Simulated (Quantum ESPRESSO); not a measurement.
# WO2 (P4_2/mnm) in Quantum ESPRESSO: further runs

One crystal, WO2, is run at these levels: PBE+U; tasks: single point.

All numbers are computed with Quantum ESPRESSO 7.5; they aren't measurements. Logs are shortened: lines on timing, memory, paths and dates and some standing lists are left out, and cuts for length are marked.

### Step 1. Starting point

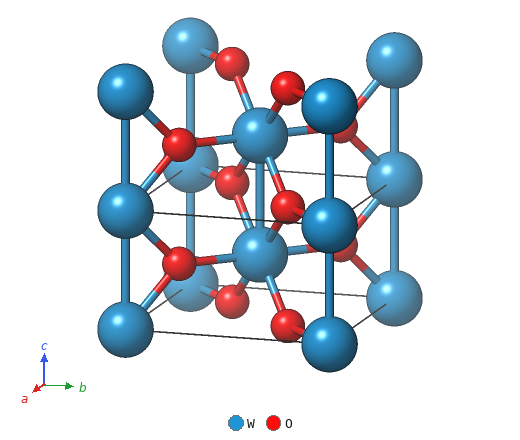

The structure, seen slightly off an axis (tungsten blue, oxygen red).

### Step 2. Single point, PBE+U, collinear spin, zero start

pw.in reads:

```
&CONTROL
  calculation = 'scf'
  prefix = 'pwscf'
  outdir = './tmp'
  pseudo_dir = './pseudo'
  tprnfor = .true.
  tstress = .true.
  disk_io = 'nowf'
/
&SYSTEM
  ibrav = 0
  nat = 6
  ntyp = 2
  ecutwfc = 55
  ecutrho = 440
  nbnd = 39
  occupations = 'smearing'
  smearing = 'gaussian'
  degauss = 0.00367493
  nspin = 2
  starting_magnetization(1) = 0
  starting_magnetization(2) = 0
  tot_magnetization = 0
/
&ELECTRONS
  conv_thr = 2.4d-07
  electron_maxstep = 100
  mixing_beta = 0.7
  mixing_ndim = 20
/
ATOMIC_SPECIES
W    183.8400 W_pbe_v1.2.uspp.F.UPF
O     15.9990 O.pbe-n-kjpaw_psl.0.1.UPF
CELL_PARAMETERS angstrom
   4.8600002000    0.0000000000    0.0000000000
   0.0000000000    4.8600002000    0.0000000000
   0.0000000000    0.0000000000    2.7700001100
ATOMIC_POSITIONS crystal
W      0.0000000000    0.0000000000    0.0000000000
W      0.5000000000    0.5000000000    0.5000000000
O      0.3000000000    0.3000000000    0.0000000000
O      0.2000000000    0.8000000000    0.5000000000
O      0.7000000000    0.7000000000    0.0000000000
O      0.8000000000    0.2000000000    0.5000000000
K_POINTS automatic
4 4 7 0 0 0
HUBBARD {ortho-atomic}
U W-5d 6.0
```

Potentials or basis: SSSP 1.3 efficiency PBE.

Command:

```bash
$ OMP_NUM_THREADS=1 mpirun -n 2 pw.x -nk 2 -in pw.in > pw.out
```

pw.out:

```text
This program is part of the open-source Quantum ESPRESSO suite
     for quantum simulation of materials; please cite
         "P. Giannozzi et al., J. Phys.:Condens. Matter 21 395502 (2009);
         "P. Giannozzi et al., J. Phys.:Condens. Matter 29 465901 (2017);
         "P. Giannozzi et al., J. Chem. Phys. 152 154105 (2020);
     in publications or presentations arising from this work. More details at

     file O.pbe-n-kjpaw_psl.0.1.UPF: wavefunction(s)  2P renormalized
     Message from routine setup:
     using ibrav=0 with symmetry is DISCOURAGED, use correct ibrav instead

     K-points division:     npool     =       2
     Subspace diagonalization in iterative solution of the eigenvalue problem:
     a serial algorithm will be used

     G-vector sticks info
     --------------------
     sticks:   dense  smooth     PW     G-vecs:    dense   smooth      PW
     Sum        2957    1481    437                68871    24281    4001

     Using Slab Decomposition

     bravais-lattice index     =            0
     lattice parameter (alat)  =       9.1841  a.u.
     unit-cell volume          =     441.5186 (a.u.)^3
     number of atoms/cell      =            6
     number of atomic types    =            2
     number of electrons       =        52.00 (up:  26.00, down:  26.00)
     number of Kohn-Sham states=           39
     kinetic-energy cutoff     =      55.0000  Ry
     charge density cutoff     =     440.0000  Ry
     scf convergence threshold =      2.4E-07
     mixing beta               =       0.7000
     number of iterations used =           20  plain     mixing
     Exchange-correlation= SLA  PW   PBX  PBC
                           (   1   4   3   4   0   0   0)
     Hubbard projectors: ortho-atomic
     Hubbard parameters of DFT+U (Dudarev formulation) in eV:
     U(W-5d) =  6.0000

     Internal variables: lda_plus_u =T, lda_plus_u_kind = 0

     Internal variables: orbital_resolved =F, hub_pot_fix =F, apply_U = F

     celldm(1)=   9.184069  celldm(2)=   0.000000  celldm(3)=   0.000000
     celldm(4)=   0.000000  celldm(5)=   0.000000  celldm(6)=   0.000000

     crystal axes: (cart. coord. in units of alat)
               a(1) = (   1.000000   0.000000   0.000000 )
               a(2) = (   0.000000   1.000000   0.000000 )
               a(3) = (   0.000000   0.000000   0.569959 )

     reciprocal axes: (cart. coord. in units 2 pi/alat)
               b(1) = (  1.000000  0.000000  0.000000 )
               b(2) = (  0.000000  1.000000  0.000000 )
               b(3) = (  0.000000  0.000000  1.754513 )

     PseudoPot. # 1 for W  read from file:
     W_pbe_v1.2.uspp.F.UPF
     Pseudo is Ultrasoft + core correction, Zval = 14.0
     Generated by new atomic code, or converted to UPF format
     Using radial grid of  923 points,  8 beta functions with:
                l(1) =   0
                l(2) =   0
                l(3) =   0
                l(4) =   1
                l(5) =   1
                l(6) =   2
                l(7) =   2
                l(8) =   3
     Q(r) pseudized with  6 coefficients,  rinner =    1.350   1.350   1.350
                                                       1.350   1.350   1.350
                                                       1.350

     PseudoPot. # 2 for O  read from file:
     O.pbe-n-kjpaw_psl.0.1.UPF
     Pseudo is Projector augmented-wave + core cor, Zval =  6.0
     Generated using "atomic" code by A. Dal Corso  v.5.0.99 svn rev. 10869
     Shape of augmentation charge: BESSEL
     Using radial grid of 1095 points,  4 beta functions with:
                l(1) =   0
                l(2) =   0
                l(3) =   1
                l(4) =   1
     Q(r) pseudized with 0 coefficients

     atomic species   valence    mass     pseudopotential
     W                14.00   183.84000     W ( 1.00)
     O                 6.00    15.99900     O ( 1.00)

     Starting magnetic structure
     atomic species   magnetization
     W               0.000
     O               0.000

     16 Sym. Ops., with inversion, found ( 8 have fractional translation)

   Cartesian axes

     site n.     atom                  positions (alat units)
         1        W      tau(   1) = (   0.0000000   0.0000000   0.0000000  )
         2        W      tau(   2) = (   0.5000000   0.5000000   0.2849794  )
         3        O      tau(   3) = (   0.3000000   0.3000000   0.0000000  )
         4        O      tau(   4) = (   0.2000000   0.8000000   0.2849794  )
         5        O      tau(   5) = (   0.7000000   0.7000000   0.0000000  )
         6        O      tau(   6) = (   0.8000000   0.2000000   0.2849794  )

     number of k points=    24  Gaussian smearing, width (Ry)=  0.0037
                       cart. coord. in units 2pi/alat
        k(    1) = (   0.0000000   0.0000000   0.0000000), wk =   0.0089286
        k(    2) = (   0.0000000   0.0000000   0.2506447), wk =   0.0178571
        k(    3) = (   0.0000000   0.0000000   0.5012893), wk =   0.0178571
        k(    4) = (   0.0000000   0.0000000   0.7519340), wk =   0.0178571
[... 38 lines left out ...]
     ------------------------ ATOM    1 ------------------------
     Tr[ns(  1)] (up, down, total) =   1.95000  1.95000  3.90000
     Atomic magnetic moment for atom   1 =   0.00000
     SPIN  1
     eigenvalues:
       0.390  0.390  0.390  0.390  0.390
     eigenvectors (columns):
       1.000  0.000  0.000  0.000  0.000
       0.000  1.000  0.000  0.000  0.000
       0.000  0.000  1.000  0.000  0.000
       0.000  0.000  0.000  1.000  0.000
       0.000  0.000  0.000  0.000  1.000
     occupation matrix ns (before diag.):
       0.390  0.000  0.000  0.000  0.000
       0.000  0.390  0.000  0.000  0.000
[... 39 lines left out ...]
     eigenvectors (columns):
       1.000  0.000  0.000  0.000  0.000
       0.000  1.000  0.000  0.000  0.000
       0.000  0.000  1.000  0.000  0.000
       0.000  0.000  0.000  1.000  0.000
       0.000  0.000  0.000  0.000  1.000
     occupation matrix ns (before diag.):
       0.390  0.000  0.000  0.000  0.000
       0.000  0.390  0.000  0.000  0.000
       0.000  0.000  0.390  0.000  0.000
       0.000  0.000  0.000  0.390  0.000
       0.000  0.000  0.000  0.000  0.390

     Number of occupied Hubbard levels =    7.8000

     Atomic wfc used for Hubbard projectors are orthogonalized

     Starting wfcs are   42 randomized atomic wfcs
     Checking if some PAW data can be deallocated...

     Self-consistent Calculation

     iteration #  1     ecut=    55.00 Ry     beta= 0.70
     Davidson diagonalization with overlap
     ethr =  1.00E-02,  avg # of iterations =  4.7

     =================== HUBBARD OCCUPATIONS ===================
     ------------------------ ATOM    1 ------------------------
     Tr[ns(  1)] (up, down, total) =   1.69779  1.69769  3.39548
     Atomic magnetic moment for atom   1 =   0.00009
     SPIN  1
     eigenvalues:
       0.242  0.258  0.272  0.449  0.477
     eigenvectors (columns):
      -0.494 -0.000 -0.000  0.000  0.870
       0.000 -0.707  0.000 -0.707  0.000
      -0.000  0.707  0.000 -0.707  0.000
       0.000 -0.000 -1.000 -0.000 -0.000
[... 318 lines left out ...]
     iteration # 23     ecut=    55.00 Ry     beta= 0.70
     Davidson diagonalization with overlap
     ethr =  5.61E-09,  avg # of iterations =  1.3

     negative rho (up, down):  6.972E-02 6.971E-02

     Magnetic moment per site  (integrated on atomic sphere of radius R)
     atom   1 (R=0.166)  charge=  8.6118  magn=  0.0001
     atom   2 (R=0.166)  charge=  8.6118  magn=  0.0001
     atom   3 (R=0.166)  charge=  5.5356  magn= -0.0001
     atom   4 (R=0.166)  charge=  5.5356  magn= -0.0001
     atom   5 (R=0.166)  charge=  5.5356  magn= -0.0001
     atom   6 (R=0.166)  charge=  5.5356  magn= -0.0001

     End of self-consistent calculation

     =================== HUBBARD OCCUPATIONS ===================
     ------------------------ ATOM    1 ------------------------
     Tr[ns(  1)] (up, down, total) =   2.03169  2.03151  4.06320
     Atomic magnetic moment for atom   1 =   0.00018
     SPIN  1
     eigenvalues:
       0.290  0.306  0.323  0.539  0.574
     eigenvectors (columns):
       0.000 -0.616 -0.000  0.000  0.788
       0.000  0.000 -0.707 -0.707  0.000
       0.000 -0.000  0.707 -0.707  0.000
      -1.000 -0.000 -0.000 -0.000 -0.000
      -0.000  0.788  0.000  0.000  0.616
     occupation matrix ns (before diag.):
       0.472 -0.000 -0.000 -0.000  0.130
      -0.000  0.431  0.108  0.000  0.000
[... 39 lines left out ...]
     eigenvectors (columns):
       0.000  0.616 -0.000 -0.000 -0.788
      -0.000 -0.000 -0.707  0.707 -0.000
      -0.000 -0.000 -0.707 -0.707  0.000
       1.000 -0.000 -0.000 -0.000 -0.000
       0.000  0.788 -0.000  0.000  0.616
     occupation matrix ns (before diag.):
       0.472 -0.000 -0.000  0.000 -0.130
      -0.000  0.431 -0.108  0.000  0.000
      -0.000 -0.108  0.431  0.000  0.000
       0.000  0.000  0.000  0.290 -0.000
      -0.130  0.000  0.000 -0.000  0.407

     Number of occupied Hubbard levels =    8.1264

 ------ SPIN UP ------------

          k = 0.0000 0.0000 0.0000 (  3065 PWs)   bands (ev):

   -60.7593 -60.7535 -25.2246 -25.2246 -25.0872 -25.0872 -24.5657 -24.5423
    -6.7187  -5.5071  -4.4898  -4.4898   4.7755   5.6987   6.8594   8.1918
     8.1918   9.0604   9.0604  10.5661  11.0052  11.0052  11.2950  11.5325
    12.6934  12.8774  15.6090  15.6090  16.1249  18.5767  18.7667  19.2222
    22.1875  22.1875  23.0676  23.2941  23.2941  26.1476  26.7405
[... 179 lines left out ...]
   -60.7021 -60.7021 -25.4990 -25.4990 -25.0561 -25.0561 -24.9772 -24.9772
    -5.3206  -5.3206  -4.6229  -4.6229   6.6558   6.6558   6.7819   6.7819
     8.0591   8.0591   8.3077   8.3077  10.4490  10.4490  10.8846  10.8846
    15.2141  15.2141  16.1084  16.1084  17.5492  17.5492  20.9264  20.9264
    22.3427  22.3427  23.8117  23.8117  24.2693  24.2693  26.9037

 ------ SPIN DOWN ----------

          k = 0.0000 0.0000 0.0000 (  3065 PWs)   bands (ev):

   -60.7593 -60.7534 -25.2244 -25.2244 -25.0870 -25.0870 -24.5657 -24.5424
    -6.7188  -5.5072  -4.4900  -4.4900   4.7752   5.6988   6.8603   8.1918
     8.1918   9.0603   9.0603  10.5660  11.0050  11.0050  11.2950  11.5326
    12.6924  12.8771  15.6082  15.6082  16.1278  18.5768  18.7665  19.2242
    22.1875  22.1875  23.0677  23.2941  23.2941  26.1477  26.7405
[... 179 lines left out ...]
   -60.7021 -60.7021 -25.4991 -25.4991 -25.0559 -25.0559 -24.9770 -24.9770
    -5.3207  -5.3207  -4.6231  -4.6231   6.6556   6.6556   6.7816   6.7816
     8.0590   8.0590   8.3077   8.3077  10.4491  10.4491  10.8844  10.8844
    15.2134  15.2134  16.1112  16.1112  17.5487  17.5487  20.9264  20.9264
    22.3428  22.3428  23.8118  23.8118  24.2692  24.2692  26.9038

     the spin up/dw Fermi energies are    15.3509   15.3504 ev

!    total energy              =    -484.06419746 Ry
     estimated scf accuracy    <       0.00000017 Ry
     smearing contrib. (-TS)   =      -0.00049335 Ry
     internal energy E=F+TS    =    -484.06370411 Ry

     The total energy is F=E-TS. E is the sum of the following terms:
     one-electron contribution =    -105.37679469 Ry
     hartree contribution      =      82.73366871 Ry
     xc contribution           =    -112.55684481 Ry
     ewald contribution        =    -311.82694786 Ry
     Hubbard energy            =       0.99635393 Ry
     one-center paw contrib.   =     -38.03313938 Ry

     total magnetization       =    -0.00 Bohr mag/cell
     absolute magnetization    =     0.00 Bohr mag/cell

     convergence has been achieved in  23 iterations

     negative rho (up, down):  6.972E-02 6.971E-02

     Forces acting on atoms (cartesian axes, Ry/au):

     atom    1 type  1   force =     0.00000000    0.00000000    0.00000000
     atom    2 type  1   force =     0.00000000    0.00000000    0.00000000
     atom    3 type  2   force =    -0.12505369   -0.12505369    0.00000000
     atom    4 type  2   force =     0.12505369   -0.12505369   -0.00000000
     atom    5 type  2   force =     0.12505369    0.12505369    0.00000000
     atom    6 type  2   force =    -0.12505369    0.12505369   -0.00000000

     Total force =     0.353705     Total SCF correction =     0.000006

     Computing stress (Cartesian axis) and pressure

     negative rho (up, down):  6.972E-02 6.971E-02
          total   stress  (Ry/bohr**3)                   (kbar)     P=      259.86
   0.00168993   0.00000000   0.00000000          248.60        0.00        0.00
   0.00000000   0.00168993   0.00000000            0.00      248.60        0.00
   0.00000000   0.00000000   0.00191958            0.00        0.00      282.38

=------------------------------------------------------------------------------=
   JOB DONE.
=------------------------------------------------------------------------------=
```

Run time: 2.1 min. Hardware: 2 MPI ranks of Arm Neoverse V2, shared host; peak memory 0.8 GiB.

What came out:

```yaml
Free_energy: -6586.0289 eV
Pressure: 26.0 GPa
Largest_force: 4.547 eV/Å
Net_moment: 0.00 μB per cell
Absolute_moment: 0.00 μB per cell
Valence_electrons_inside_the_program's_atomic_spheres: W 8.61; O 5.54
```

Forces in eV/Å, atoms in the order of the input:
```
W    0.000  0.000  0.000
W    0.000  0.000  0.000
O   -3.215 -3.215  0.000
O    3.215 -3.215  0.000
O    3.215  3.215  0.000
O   -3.215  3.215  0.000
```

Eigenvalues of the final occupation matrices:
| site | spin | trace | eigenvalues |
| --- | --- | --- | --- |
| W 1 5d | 1 | 2.03 | 0.29 0.31 0.32 0.54 0.57 |
| W 1 5d | 2 | 2.03 | 0.29 0.31 0.32 0.54 0.57 |
| W 2 5d | 1 | 2.03 | 0.29 0.31 0.32 0.54 0.57 |
| W 2 5d | 2 | 2.03 | 0.29 0.31 0.32 0.54 0.57 |

Caveat: the total moment is fixed, so each spin has its own Fermi level; forces of over 1 eV/Å show positions far from the minimum, so gaps and moduli don't describe the material at rest.

[end of part 1 of 2]
